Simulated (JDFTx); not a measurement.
Run report: AgI, band-structure run

AgI (P6₃mc, 4 atoms in the cell), computed with Kohn-Sham DFT of a periodic cell, PBE, PseudoDojo-SR-PBE-0.5-standard, no spin polarisation (JDFTx 1.7.0 (patched build)).

The structure derives from an entry of the Crystallography Open Database.

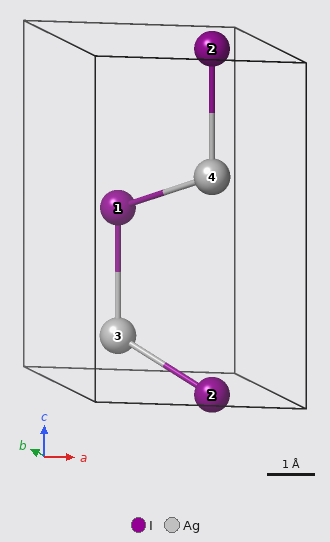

*The input geometry (ball-and-stick view of the cell of the calculation, seen slightly off an axis; atoms are numbered from 1 in the order of the input). An atom can appear more than once, as a periodic image.*

Near neighbours in the periodic cell (some may lie outside the picture): I has 4 Ag at 2.78 to 2.82 Å; Ag has 4 I at 2.78 to 2.82 Å.

Key numbers

| quantity | value |
| --- | --- |
| outcome | converged |
| space group (tolerance 0.01 Å) | P6₃mc (186) |
| electrons treated | 52 |
| gap on the band path | 1.36 eV |
| hardware | 2 threads of Intel Xeon (Sapphire Rapids), 32 GiB of memory available, shared host |
| wall time | 2 min (CPU time 3.6 min) |
| peak memory | 0.43 GiB |

Remarks

Points of doubt noted for this run: coarse mesh. The k-point mesh is coarse for a cell of this size, so the results may not be converged.

Input
```
lattice \
    4.5900000000    -2.2950000000     0.0000000000 \
    0.0000000000     3.9750566034     0.0000000000 \
    0.0000000000     0.0000000000     7.5200000000
latt-scale 1.889726124626 1.889726124626 1.889726124626
coords-type Lattice
ion I      0.3333333333     0.6666666667     0.5000000000 1
ion I      0.6666666667     0.3333333333     0.0000000000 1
ion Ag     0.3333333333     0.6666666667     0.1300000000 1
ion Ag     0.6666666667     0.3333333333     0.6300000000 1

ion-species pseudo/I.upf
ion-species pseudo/Ag.upf
elec-cutoff 41 328
elec-ex-corr gga-PBE
elec-smearing Fermi 0.0018374661
elec-n-bands 34
electronic-minimize nIterations 30 energyDiffThreshold 1e-06
davidson-band-ratio 1.3
forces-output-coords Cartesian
include path.kpoints
symmetries none
fix-electron-density run.$VAR

dump-name bands.$VAR
dump End Ecomponents EigStats BandEigs Kpoints Forces
```

File path.kpoints
```
kpoint +0.0000000000 +0.0000000000 +0.0000000000 0.020000000000
kpoint +0.0833333333 +0.0000000000 +0.0000000000 0.020000000000
kpoint +0.1666666667 +0.0000000000 +0.0000000000 0.020000000000
kpoint +0.2500000000 +0.0000000000 +0.0000000000 0.020000000000
kpoint +0.3333333333 +0.0000000000 +0.0000000000 0.020000000000
kpoint +0.4166666667 +0.0000000000 +0.0000000000 0.020000000000
kpoint +0.5000000000 +0.0000000000 +0.0000000000 0.020000000000
kpoint +0.4444444444 +0.1111111111 +0.0000000000 0.020000000000
kpoint +0.3888888889 +0.2222222222 +0.0000000000 0.020000000000
kpoint +0.3333333333 +0.3333333333 +0.0000000000 0.020000000000
kpoint +0.2916666667 +0.2916666667 +0.0000000000 0.020000000000
kpoint +0.2500000000 +0.2500000000 +0.0000000000 0.020000000000
kpoint +0.2083333333 +0.2083333333 +0.0000000000 0.020000000000
kpoint +0.1666666667 +0.1666666667 +0.0000000000 0.020000000000
kpoint +0.1250000000 +0.1250000000 +0.0000000000 0.020000000000
kpoint +0.0833333333 +0.0833333333 +0.0000000000 0.020000000000
kpoint +0.0416666667 +0.0416666667 +0.0000000000 0.020000000000
kpoint +0.0000000000 +0.0000000000 +0.0000000000 0.020000000000
kpoint +0.0000000000 +0.0000000000 +0.1666666667 0.020000000000
kpoint +0.0000000000 +0.0000000000 +0.3333333333 0.020000000000
kpoint +0.0000000000 +0.0000000000 +0.5000000000 0.020000000000
kpoint +0.0714285714 +0.0000000000 +0.5000000000 0.020000000000
kpoint +0.1428571429 +0.0000000000 +0.5000000000 0.020000000000
kpoint +0.2142857143 +0.0000000000 +0.5000000000 0.020000000000
kpoint +0.2857142857 +0.0000000000 +0.5000000000 0.020000000000
kpoint +0.3571428571 +0.0000000000 +0.5000000000 0.020000000000
kpoint +0.4285714286 +0.0000000000 +0.5000000000 0.020000000000
kpoint +0.5000000000 +0.0000000000 +0.5000000000 0.020000000000
kpoint +0.4583333333 +0.0833333333 +0.5000000000 0.020000000000
kpoint +0.4166666667 +0.1666666667 +0.5000000000 0.020000000000
kpoint +0.3750000000 +0.2500000000 +0.5000000000 0.020000000000
kpoint +0.3333333333 +0.3333333333 +0.5000000000 0.020000000000
kpoint +0.2962962963 +0.2962962963 +0.5000000000 0.020000000000
kpoint +0.2592592593 +0.2592592593 +0.5000000000 0.020000000000
kpoint +0.2222222222 +0.2222222222 +0.5000000000 0.020000000000
kpoint +0.1851851852 +0.1851851852 +0.5000000000 0.020000000000
kpoint +0.1481481481 +0.1481481481 +0.5000000000 0.020000000000
kpoint +0.1111111111 +0.1111111111 +0.5000000000 0.020000000000
kpoint +0.0740740741 +0.0740740741 +0.5000000000 0.020000000000
kpoint +0.0370370370 +0.0370370370 +0.5000000000 0.020000000000
kpoint +0.0000000000 +0.0000000000 +0.5000000000 0.020000000000
kpoint +0.5000000000 +0.0000000000 +0.5000000000 0.020000000000
kpoint +0.5000000000 +0.0000000000 +0.3750000000 0.020000000000
kpoint +0.5000000000 +0.0000000000 +0.2500000000 0.020000000000
kpoint +0.5000000000 +0.0000000000 +0.1250000000 0.020000000000
kpoint +0.5000000000 +0.0000000000 +0.0000000000 0.020000000000
kpoint +0.3333333333 +0.3333333333 +0.0000000000 0.020000000000
kpoint +0.3333333333 +0.3333333333 +0.1666666667 0.020000000000
kpoint +0.3333333333 +0.3333333333 +0.3333333333 0.020000000000
kpoint +0.3333333333 +0.3333333333 +0.5000000000 0.020000000000
```

Command:
```bash
jdftx -c 2 -i bands.in -o bands.out
```

Log
```
*************** JDFTx 1.7.0 (patched build) ***************

Input parsed successfully to the following command list (including defaults):
[... the input with its defaults ...]

---------- Initializing the Grid ----------
R =
[      8.67384     -4.33692            0  ]
[            0      7.51177            0  ]
[            0            0      14.2107  ]
unit cell volume = 925.914
G =
[   0.724383   0.418223         -0  ]
[          0   0.836446          0  ]
[          0         -0   0.442143  ]
Minimum fftbox size, Smin = [  72  72  116  ]
Chosen fftbox size, S = [  72  72  120  ]

---------- Initializing tighter grid for wavefunction operations ----------
R =
[      8.67384     -4.33692            0  ]
[            0      7.51177            0  ]
[            0            0      14.2107  ]
unit cell volume = 925.914
G =
[   0.724383   0.418223         -0  ]
[          0   0.836446          0  ]
[          0         -0   0.442143  ]
Minimum fftbox size, Smin = [  52  52  84  ]
Chosen fftbox size, S = [  54  54  84  ]

---------- Exchange Correlation functional ----------
Initalized PBE GGA exchange.
Initalized PBE GGA correlation.

---------- Setting up pseudopotentials ----------
Width of ionic core gaussian charges (only for fluid interactions / plotting) set to 0

Reading pseudopotential file 'pseudo/I.upf':
  'I' pseudopotential, 'PBE' functional
  Generated using ONCVPSP code by D. R. Hamann
  7 valence electrons, 2 orbitals, 8 projectors, 1001 radial grid points, with lMax = 3
    5S    l: 0   occupation:  2.0   eigenvalue: -0.639713
    5P    l: 1   occupation:  5.0   eigenvalue: -0.260404
  Core radius for overlap checks: 2.22 bohrs.

Reading pseudopotential file 'pseudo/Ag.upf':
  'Ag' pseudopotential, 'PBE' functional
  Generated using ONCVPSP code by D. R. Hamann
  19 valence electrons, 4 orbitals, 6 projectors, 1001 radial grid points, with lMax = 2
    4S    l: 0   occupation:  2.0   eigenvalue: -3.493089
    4P    l: 1   occupation:  6.0   eigenvalue: -2.152308
    4D    l: 2   occupation: 10.0   eigenvalue: -0.273545
    5S    l: 0   occupation:  1.0   eigenvalue: -0.161880
  Core radius for overlap checks: 1.53 bohrs.

Initialized 2 species with 4 total atoms.

Folded 50 k-points by 1x1x1 to 50 k-points.

---------- Setting up k-points, bands, fillings ----------
No reducable k-points.
Computing the number of bands and number of electrons
Calculating initial fillings.
nElectrons:  52.000000   nBands: 34   nStates: 50

----- Setting up reduced wavefunction bases (one per k-point) -----
average nbasis = 11614.640 , ideal nbasis = 11610.214

---------- Setting up ewald sum ----------
Optimum gaussian width for ewald sums = 3.086196 bohr.
Real space sum over 1089 unit cells with max indices [  5  5  4  ]
Reciprocal space sum over 2873 terms with max indices [  6  6  8  ]

---------- Allocating electronic variables ----------
Reading n from file 'run.n' ... done
Initializing wave functions:  linear combination of atomic orbitals
Note: number of bands (34) exceeds available atomic orbitals (28)

----------- Band structure minimization -------------
Minimization will be done independently for each quantum number.

---- Minimization of quantum number:     0  [ +0.0000000 +0.0000000 +0.0000000 ]  0.040000000 ----
BandDavidson: Iter:   0  Eband: -0.432173213856435
BandDavidson: Iter:   1  Eband: -0.480314325744418  dEband: -4.814111e-02
BandDavidson: Iter:   2  Eband: -0.493507069227904  dEband: -1.319274e-02
BandDavidson: Iter:   3  Eband: -0.497666193574880  dEband: -4.159124e-03
[... 804 lines of inner loops ...]
BandDavidson: Iter:  12  Eband: -0.499086232759977  dEband: -1.355551e-06
BandDavidson: Iter:  13  Eband: -0.499087188136748  dEband: -9.553768e-07
BandDavidson: Converged (dEband<1.000000e-06)
	FillingsUpdate:  mu: +0.232875877  nElectrons: 52.000000

Dumping 'bands.eigStats' ...
	eMin: -3.122712 at state 18 ( [ +0.000000 +0.000000 +0.166667 ] spin 0 )
	HOMO: +0.206664 at state 0 ( [ +0.000000 +0.000000 +0.000000 ] spin 0 )
	mu  : +0.232876
	LUMO: +0.256742 at state 0 ( [ +0.000000 +0.000000 +0.000000 ] spin 0 )
	eMax: +0.547924 at state 44 ( [ +0.500000 +0.000000 +0.125000 ] spin 0 )
	HOMO-LUMO gap: +0.050079
	Optical gap  : +0.050079 at state 0 ( [ +0.000000 +0.000000 +0.000000 ] spin 0 )
Done!
```
